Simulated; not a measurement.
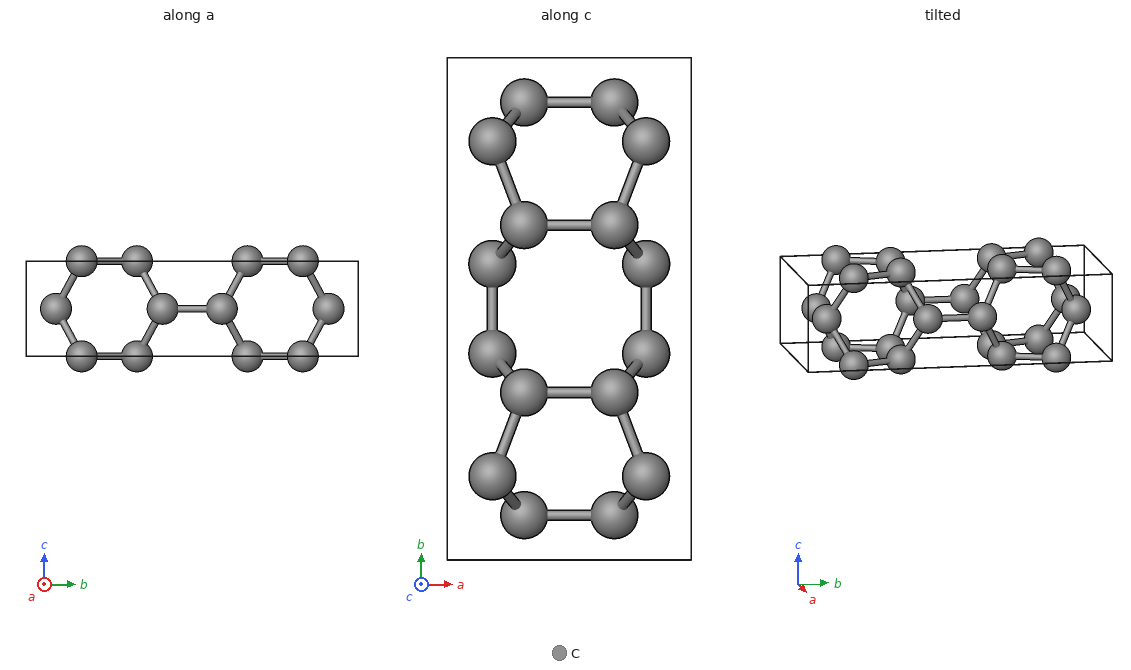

The figure gives a ball-and-stick picture of the atoms, viewed along the a axis, along the c axis and slightly off an axis. Thin lines show the conventional unit cell, with boundary atoms drawn in all their periodic places.

> What is the cell content?

16 (carbon), counting shared atoms by their share.

> What are the crystal system and the lattice centring?

Base-centred orthorhombic.

> Identify the space group.

Cmmm (No. 65), with C on 8p and C on 8q.

> How do the bonded atoms link up through the crystal?

The bonds build a three-dimensional framework.

Its origin is a structure listed in the Materials Project. Earlier steps of the study, as a rule a relaxation of our own, may have changed the cell and positions, so they can lie some per cent off the listed ones. It went into a calculation with the program.

Cost: a run of the LDA single point behind this (8 atoms in its input) took 7.6 s of wall time on 2 threads of Intel Xeon at 2.5 GHz (Skylake/Cascade Lake), with a peak memory of 0.37 GiB. The host was shared with other jobs. The program was a development build.
